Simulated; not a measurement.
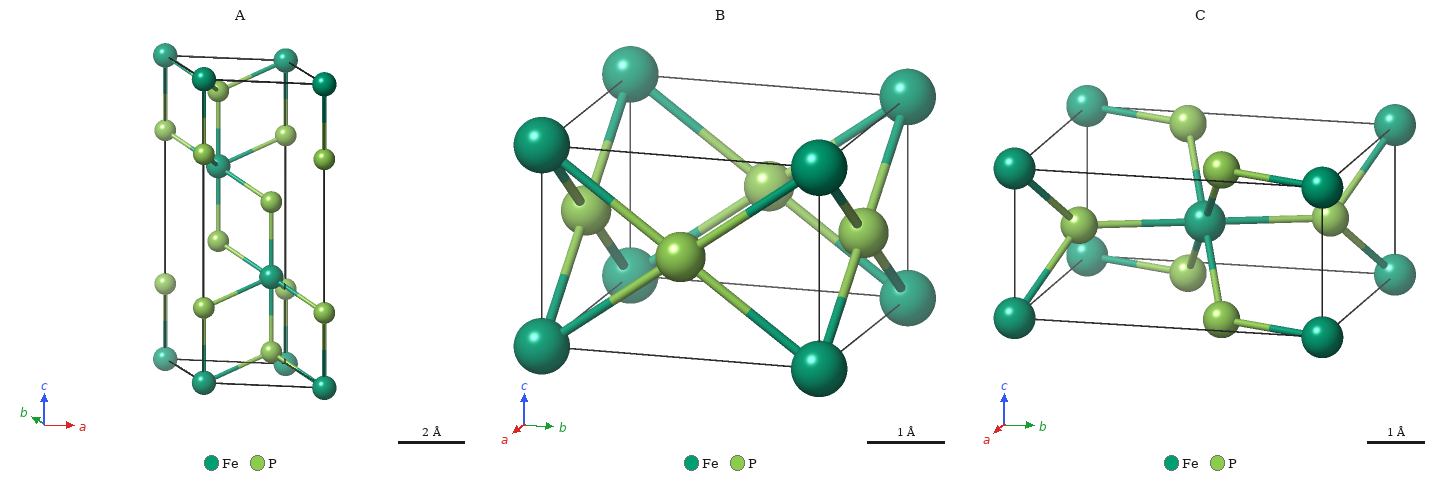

Three structures of FeP2, each relaxed to rest (conventional cells in solid outline, small ones repeated, each panel with its own scale). Method: DFT PBE, scalar-relativistic, plane waves, PAW, without spin polarisation (spin-restricted runs, not always the ground states).

Name the structure in each panel.

A: 9 atoms a cell on a rhombohedral (trigonal R) lattice, R-3m; B: 3 atoms a cell on a primitive tetragonal lattice, P4/mmm; C: 6 atoms a cell on a primitive orthorhombic lattice, Pnnm.

Rank them by energy, lowest first.

C, then A (+333 meV/atom) and B (+795 meV/atom), energies at zero smearing.

Collect the results in a table.

| panel | structure | E − E(lowest) (meV/atom) | volume (Å³/atom) | gap (eV) |
| --- | --- | --- | --- | --- |
| C | Pnnm | 0 | 12.7 | 0.43 |
| A | R-3m | 333 | 12.8 | metal |
| B | P4/mmm | 795 | 13.4 | metal |

Some of these may be structure types tried for this composition rather than known phases, and the most stable form need not be among them. Gaps are taken on the k-mesh or band path of each run.

Time and hardware: 3 timed runs behind this (PBE cell relaxation; inputs of 3 to 6 atoms) took 29 s to 2.8 min of wall time each, on one thread of Arm Neoverse V1 or Intel Xeon 6975P-C (Granite Rapids). The hosts were shared, so the times are rough. The program was a development build.
